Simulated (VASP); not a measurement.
# Run report: ZrSe2, optical-spectrum calculation (part 1 of 3)

- system: ZrSe2 (3 atoms in the cell)
- method: Kohn-Sham DFT of a periodic cell, PBE, VASP PAW PBE potentials, recommended, no spin polarisation (VASP 6.6.1)

The structure derives from an entry of the Crystallography Open Database.

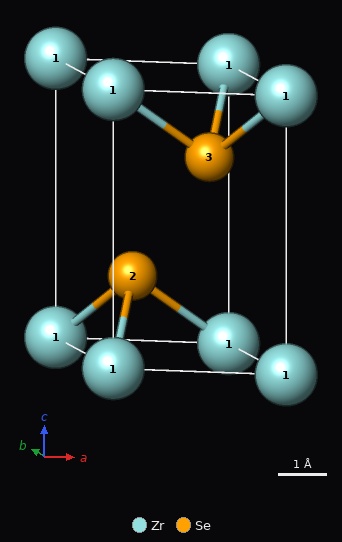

*The structure as given in the input (ball-and-stick view of the cell of the calculation, seen slightly off an axis; atoms are numbered from 1 in the order of the input). An atom can appear more than once, as a periodic image.*

Near neighbours in the periodic cell (some may lie outside the picture): Zr has 6 Se at 2.69 Å; Se has 3 Zr at 2.69 Å.

## INCAR
```
PREC = Accurate
ENCUT = 520
EDIFF = 1E-7
ISMEAR = 0
SIGMA = 0.03
LREAL = F
LASPH = T
NELM = 80
ALGO = Normal
ISIF = 2
LWAVE = F
LCHARG = F
GGA = PE
LOPTICS = T
NBANDS = 60
NEDOS = 2000
CSHIFT = 0.1
KPAR = 2
```

## KPOINTS
```
Automatic mesh
0
Gamma
  9 9 5
```

## POSCAR
```
ZrSe2                                   
1.0
    3.7385421888      0.0000000000     -0.0000000000
   -1.8692710944      3.2376725087      0.0000000000
    0.0000000000     -0.0000000000      6.0321894018
  Zr              Se            
     1     2
Direct
     0.0000000000000000    0.0000000000000000    0.0000000000000000
     0.3333333332999970    0.6666666667000030    0.2650002634785272
     0.6666666667000030    0.3333333332999970    0.7349997365214729
```

Run on 2 threads of Intel Xeon (Sapphire Rapids), 64 GiB of memory available, shared host.

Run as:
```bash
cat potpaw_PBE.64/Zr_sv/POTCAR potpaw_PBE.64/Se/POTCAR > POTCAR
mpirun -np 2 vasp_std > vasp.out
```

## OSZICAR
```
N       E                     dE             d eps       ncg     rms          rms(c)
DAV:   1     0.177342212396E+03    0.17734E+03   -0.92411E+03  6008   0.364E+02
DAV:   2    -0.131938831444E+02   -0.19054E+03   -0.17848E+03  7104   0.126E+02
DAV:   3    -0.208789372629E+02   -0.76851E+01   -0.75560E+01  7856   0.231E+01
DAV:   4    -0.210427313941E+02   -0.16379E+00   -0.16348E+00  7256   0.258E+00
DAV:   5    -0.210441109647E+02   -0.13796E-02   -0.13795E-02  7140   0.242E-01    0.134E+01
DAV:   6    -0.196062684226E+02    0.14378E+01   -0.28601E+00  6944   0.379E+00    0.565E+00
DAV:   7    -0.195296838214E+02    0.76585E-01   -0.13929E-01  6572   0.971E-01    0.279E+00
DAV:   8    -0.195259256161E+02    0.37582E-02   -0.32346E-02  7468   0.567E-01    0.510E-01
DAV:   9    -0.195265179805E+02   -0.59236E-03   -0.93345E-03  6804   0.261E-01    0.204E-01
DAV:  10    -0.195265271214E+02   -0.91409E-05   -0.21764E-03  6968   0.106E-01    0.100E-01
DAV:  11    -0.195264778080E+02    0.49313E-04   -0.28066E-04  6844   0.344E-02    0.157E-02
DAV:  12    -0.195264867672E+02   -0.89592E-05   -0.16123E-05  6844   0.105E-02    0.116E-02
DAV:  13    -0.195264855746E+02    0.11926E-05   -0.45183E-06  7100   0.407E-03    0.262E-03
DAV:  14    -0.195264854914E+02    0.83153E-07   -0.21799E-07  6788   0.113E-03
   1 F= -.19526485E+02 E0= -.19526438E+02  d E =-.943851E-04
 imaginary and real dielectric function
```

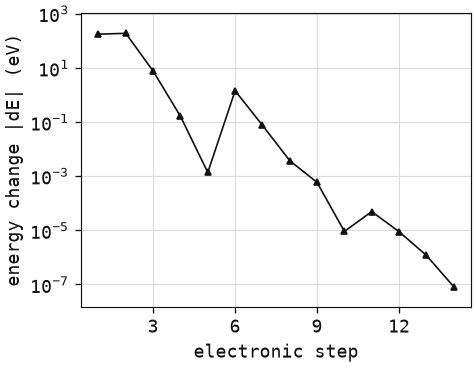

*Convergence of the self-consistent field: energy change |dE| against the electronic step.*

It takes 14 electronic steps. The density is held fixed in the first few steps, and dE rises again when its update begins.

## Parts of OUTCAR
```
PREC = Accurate
   ENCUT = 520
   EDIFF = 1E-7
   ISMEAR = 0
   LREAL = F
   LASPH = T
   NELM = 80
   ISIF = 2
   GGA = PE

 ion  position               nearest neighbor table
   1  0.000  0.000  0.000-   2 2.69   3 2.69   3 2.69   2 2.69   3 2.69   2 2.69
   2  0.333  0.667  0.265-   1 2.69   1 2.69   1 2.69
   3  0.667  0.333  0.735-   1 2.69   1 2.69   1 2.69

  LATTYP: Found a hexagonal cell.
 ALAT       =     3.7385421888
 C/A-ratio  =     1.6135137969

  Lattice vectors:

 A1 = (   3.7385421888,   0.0000000000,   0.0000000000)
 A2 = (  -1.8692710944,   3.2376725087,   0.0000000000)
 A3 = (   0.0000000000,   0.0000000000,   6.0321894018)

Analysis of symmetry for initial positions (statically):
=====================================================================
 Subroutine PRICEL returns:
 Original cell was already a primitive cell.

 Routine SETGRP: Setting up the symmetry group for a
 hexagonal supercell.

 Subroutine GETGRP returns: Found 12 space group operations
 (whereof 12 operations were pure point group operations)
 out of a pool of 24 trial point group operations.

The static configuration has the point symmetry D_3d.

Analysis of symmetry for dynamics (positions and initial velocities):
=====================================================================
 Subroutine PRICEL returns:
 Original cell was already a primitive cell.

 Routine SETGRP: Setting up the symmetry group for a
 hexagonal supercell.

 Subroutine GETGRP returns: Found 12 space group operations
 (whereof 12 operations were pure point group operations)
 out of a pool of 24 trial point group operations.

The dynamic configuration has the point symmetry D_3d.

 Subroutine INISYM returns: Found 12 space group operations
 (whereof 12 operations are pure point group operations),
 and found     1 'primitive' translations

----------------------------------------------------------------------------------------

                                     Primitive cell

  volume of cell :      73.0147

  direct lattice vectors                    reciprocal lattice vectors
     3.738542189  0.000000000  0.000000000     0.267483941  0.154431926  0.000000000
    -1.869271094  3.237672509  0.000000000     0.000000000  0.308863851  0.000000000
     0.000000000  0.000000000  6.032189402     0.000000000  0.000000000  0.165777288

  length of vectors
     3.738542189  3.738542189  6.032189402     0.308863851  0.308863851  0.165777288

  position of ions in fractional coordinates (direct lattice)
     0.000000000  0.000000000  0.000000000
     0.333333333  0.666666667  0.265000263
     0.666666667  0.333333333  0.734999737

  ion indices of the primitive-cell ions
   primitive index   ion index
                 1           1
                 2           2
                 3           3

----------------------------------------------------------------------------------------

 KPOINTS: Automatic mesh

Automatic generation of k-mesh.
 Grid dimensions read from file:
 generate k-points for:    9    9    5

 Generating k-lattice:

  Cartesian coordinates                     Fractional coordinates (reciprocal lattice)
     0.029720438  0.017159103  0.000000000     0.111111111  0.000000000  0.000000000
     0.000000000  0.034318206  0.000000000     0.000000000  0.111111111  0.000000000
     0.000000000  0.000000000  0.033155458     0.000000000  0.000000000  0.200000000

  Length of vectors
     0.034318206  0.034318206  0.033155458

  Shift w.r.t. Gamma in fractional coordinates (k-lattice)
     0.000000000  0.000000000  0.000000000

 Subroutine IBZKPT returns following result:
 ===========================================

 Found     50 irreducible k-points:

 Following reciprocal coordinates:
            Coordinates               Weight
  0.000000  0.000000  0.000000      1.000000
  0.111111  0.000000  0.000000      6.000000
  0.222222  0.000000  0.000000      6.000000
  0.333333  0.000000  0.000000      6.000000
  0.444444  0.000000  0.000000      6.000000
  0.111111  0.111111  0.000000      6.000000
  0.222222  0.111111  0.000000     12.000000
  0.333333  0.111111  0.000000     12.000000
  0.444444  0.111111  0.000000      6.000000
  0.222222  0.222222  0.000000      6.000000
  0.333333  0.222222  0.000000     12.000000
  0.333333  0.333333  0.000000      2.000000
  0.000000  0.000000  0.200000      2.000000
  0.111111  0.000000  0.200000      6.000000
  0.000000  0.111111  0.200000      6.000000
  0.222222  0.000000  0.200000      6.000000
  0.000000  0.222222  0.200000      6.000000
  0.333333  0.000000  0.200000      6.000000
  0.000000  0.333333  0.200000      6.000000
  0.444444  0.000000  0.200000      6.000000
  0.000000  0.444444  0.200000      6.000000
  0.111111  0.111111  0.200000     12.000000
  0.222222  0.111111  0.200000     12.000000
 -0.111111  0.333333  0.200000     12.000000
 [... further k-points ...]
   k-points           NKPTS =     50   k-points in BZ     NKDIM =     50   number of bands    NBANDS=     60
   number of dos      NEDOS =   2000   number of ions     NIONS =      3
   total plane-waves  NPLWV =  37632
   dimension x,y,z NGX =    28 NGY =   28 NGZ =   48
   dimension x,y,z NGXF=    56 NGYF=   56 NGZF=   96
   ions per type =               1   2
   NGX,Y,Z   is equivalent  to a cutoff of  12.45, 12.45, 13.23 a.u.
   NGXF,Y,Z  is equivalent  to a cutoff of  24.90, 24.90, 26.46 a.u.
 SYSTEM =  unknown system
   PREC   = accura    normal or accurate (medium, high low for compatibility)
   ISTART =      0    job   : 0-new  1-cont  2-samecut
   ICHARG =      2    charge: 1-file 2-atom 10-const
   ISPIN  =      1    spin polarized calculation?
   LNONCOLLINEAR =      F non collinear calculations
   LSORBIT =      F    spin-orbit coupling
   LASPH  =      T    aspherical Exc in radial PAW
   ENCUT  =  520.0 eV  38.22 Ry    6.18 a.u.   6.95  6.95 11.22*2*pi/ulx,y,z
   NELM   =     80;   NELMIN=  2; NELMDL= -5     # of ELM steps
   EDIFF  = 0.1E-06   stopping-criterion for ELM
   LREAL  =      F    real-space projection
   EDIFFG = 0.1E-05   stopping-criterion for IOM
   NSW    =      0    number of steps for IOM
   IBRION =     -1    ionic relax: 0-MD 1-quasi-New 2-CG
   NFREE  =      0    steps in history (QN), initial steepest desc. (CG)
   ISIF   =      2    stress and relaxation
   ISYM   =      2    0-nonsym 1-usesym 2-fastsym
   POTIM  = 0.5000    time-step for ionic-motion
   TEBEG  =    0.0;   TEEND  =   0.0 temperature during run
   PSTRESS=    0.0 pullay stress
   NELECT =      24.0000    total number of electrons
   NUPDOWN=      -1.0000    fix difference up-down
   EMIN   =  10.00;   EMAX   =-10.00  energy-range for DOS
   EFERMI =   0.00;   METHOD = LEGACY
   ISMEAR =     0;   SIGMA  =   0.03  broadening in eV -4-tet -1-fermi 0-gaus
   EFERMI_NEDOS =   21; number of points for ismear=-14 and -15
   IALGO  =     38    algorithm
   IMIX   =      4    mixing-type and parameters
     AMIX     =   0.40;   BMIX     =  1.00
     AMIX_MAG =   1.60;   BMIX_MAG =  1.00
  volume/ion in A,a.u.               =      24.34       164.24
  Fermi-wavevector in a.u.,A,eV,Ry     =   1.129818  2.135047 17.367686  1.276489
  Thomas-Fermi vector in A             =   2.266513
   LORBIT       =      0    0 simple, 1 ext, 2 COOP (PROOUT), +10 PAW based schemes
   GGA     = PE    functional components
   LHFCALC =     F    Hartree Fock is set to
   AEXX    =    0.0000 exact exchange contribution
   IVDW    =     0    specifies the selected vdW correction
   LEPSILON=     F    determine dielectric tensor
   LRPA    =     F    only Hartree local field effects (RPA)
 non-spin polarized calculation
 Gauss-broadening in eV      SIGMA  =   0.03
  energy-cutoff  :      520.00
  volume of cell :       73.01
 maximum number of plane-waves:      1981
   NGX = 13   NGY = 13   NGZ = 23

 number of electron      23.9999999 magnetization

 Free energy of the ion-electron system (eV)
  ---------------------------------------------------
  ext. energy  EPLUGINS =         0.00000000
  ---------------------------------------------------
  free energy    TOTEN  =       -19.52648549 eV

  energy without entropy =      -19.52639111  energy(sigma->0) =      -19.52643830

 E-fermi :   5.0357     XC(G=0):  -9.7882     alpha+bet :-10.9637

 val. band max:        5.0227317399   @ k =   0.0000   0.0000   0.0000
 cond. band min:       5.0716247061   @ k =   0.0000   0.4444   0.4000
 fundamental gap:      0.0488929662
 Fermi energy:         5.0356861976

 k-point     1 :       0.0000    0.0000    0.0000
  band No.  band energies     occupation
      1     -44.5645      2.00000
      2     -22.6218      2.00000
      3     -22.5017      2.00000
      4     -22.5017      2.00000
      5      -8.5397      2.00000
      6      -7.1363      2.00000
      7      -0.1297      2.00000
      8       2.2572      2.00000
      9       2.2572      2.00000
     10       4.9078      2.00000
     11       4.9078      2.00000
     12       5.0227      1.45859
     13       5.9579      0.00000
     14       5.9579      0.00000
     15       6.2445      0.00000
     16       8.9699      0.00000
     17       8.9699      0.00000
     18       9.7531      0.00000
     19       9.8704      0.00000
     20      13.8354      0.00000
     21      13.8354      0.00000
     22      16.2899      0.00000
     23      17.1575      0.00000
     24      17.7477      0.00000

 k-point     2 :       0.1111    0.0000    0.0000
  band No.  band energies     occupation
      1     -44.5628      2.00000
      2     -22.6160      2.00000
      3     -22.5268      2.00000
      4     -22.5071      2.00000
      5      -8.4224      2.00000
      6      -7.1460      2.00000
      7       0.0504      2.00000
      8       2.0787      2.00000
      9       2.3182      2.00000
     10       3.9090      2.00000
     11       4.4642      2.00000
     12       4.8984      2.00000
     13       5.9672      0.00000
     14       6.3913      0.00000
     15       6.4955      0.00000
     16       8.7407      0.00000
     17       8.9841      0.00000
     18      10.4633      0.00000
     19      10.8590      0.00000
     20      13.5757      0.00000
     21      14.3346      0.00000
     22      16.1182      0.00000
     23      16.1796      0.00000
     24      17.3627      0.00000

 k-point     3 :       0.2222    0.0000    0.0000
  band No.  band energies     occupation
      1     -44.5585      2.00000
      2     -22.6022      2.00000
      3     -22.5883      2.00000
      4     -22.5207      2.00000
      5      -8.1074      2.00000
      6      -7.1710      2.00000
      7       0.5429      2.00000
      8       1.7624      2.00000
      9       2.4073      2.00000
     10       2.4411      2.00000
     11       3.8880      2.00000
     12       4.2952      2.00000
     13       5.7008      0.00000
     14       6.9047      0.00000
     15       6.9585      0.00000
     16       9.1029      0.00000
     17       9.2035      0.00000
     18      11.6429      0.00000
     19      12.1803      0.00000
     20      13.6340      0.00000
     21      14.0746      0.00000
     22      15.4747      0.00000
     23      15.5048      0.00000
     24      16.2385      0.00000

 k-point     4 :       0.3333    0.0000    0.0000
  band No.  band energies     occupation
      1     -44.5535      2.00000
      2     -22.6604      2.00000
      3     -22.5832      2.00000
      4     -22.5361      2.00000
      5      -7.7112      2.00000
      6      -7.1970      2.00000
      7       0.9022      2.00000
      8       1.2445      2.00000
      9       1.8593      2.00000
     10       2.4873      2.00000
     11       3.3838      2.00000
     12       3.5577      2.00000
     13       5.4405      0.00000
     14       7.2471      0.00000
     15       7.5026      0.00000
     16       9.6299      0.00000
     17       9.6441      0.00000
     18      11.6574      0.00000
     19      12.1270      0.00000
     20      13.2339      0.00000
     21      14.5858      0.00000
     22      14.8733      0.00000
     23      15.2631      0.00000
     24      16.4402      0.00000

 k-point     5 :       0.4444    0.0000    0.0000
  band No.  band energies     occupation
      1     -44.5503      2.00000
      2     -22.7055      2.00000
      3     -22.5720      2.00000
      4     -22.5461      2.00000
      5      -7.4366      2.00000
      6      -7.1968      2.00000
      7       0.2037      2.00000
      8       1.7034      2.00000
      9       2.0691      2.00000
     10       2.4430      2.00000
     11       2.6139      2.00000
     12       3.4638      2.00000
     13       5.2942      0.00000
     14       7.4943      0.00000
     15       7.9045      0.00000
     16       9.6392      0.00000
     17       9.9398      0.00000
     18      10.9252      0.00000
     19      12.1885      0.00000
     20      13.2477      0.00000
     21      13.7007      0.00000
     22      14.7137      0.00000
     23      15.7301      0.00000
     24      16.6709      0.00000

 [... the levels of 18 k-points are left out ...]

 k-point    24 :      -0.1111    0.3333    0.2000
  band No.  band energies     occupation
      1     -44.5551      2.00000
      2     -22.6298      2.00000
      3     -22.5896      2.00000
      4     -22.5384      2.00000
      5      -7.8175      2.00000
      6      -7.2171      2.00000
      7       0.7484      2.00000
      8       1.4125      2.00000
      9       2.0297      2.00000
     10       2.4016      2.00000
     11       3.3592      2.00000
     12       4.1271      2.00000
     13       5.7983      0.00000
     14       7.0174      0.00000
     15       7.7016      0.00000
     16       8.5280      0.00000
     17       9.3694      0.00000
     18      11.7657      0.00000
     19      12.0731      0.00000
     20      13.6638      0.00000
     21      14.1796      0.00000
     22      15.3548      0.00000
     23      15.6645      0.00000
     24      16.5497      0.00000

 [... further k-points ...]

 [bands above 24 left out]

------------------------ aborting loop because EDIFF is reached ----------------------------------------

  FORCE on cell =-STRESS in cart. coord.  units (eV):
  Direction    XX          YY          ZZ          XY          YZ          ZX
  --------------------------------------------------------------------------------------
  -------------------------------------------------------------------------------------
  Total        1.2465057      1.2465057      1.2977071      0.0000000     -0.0000000     -0.0000000
  in kB       27.3523520     27.3523520     28.4758762      0.0000000     -0.0000000     -0.0000000
  external PRESSURE =      27.7268600 kB  Pullay stress =       0.0000000 kB

 VOLUME and BASIS-vectors are now :
```

Timing: the VASP run behind this (3 atoms in its input) took 61 s of wall time on 2 MPI ranks of Intel Xeon Platinum 8488C (Sapphire Rapids). The machine was shared with other jobs.
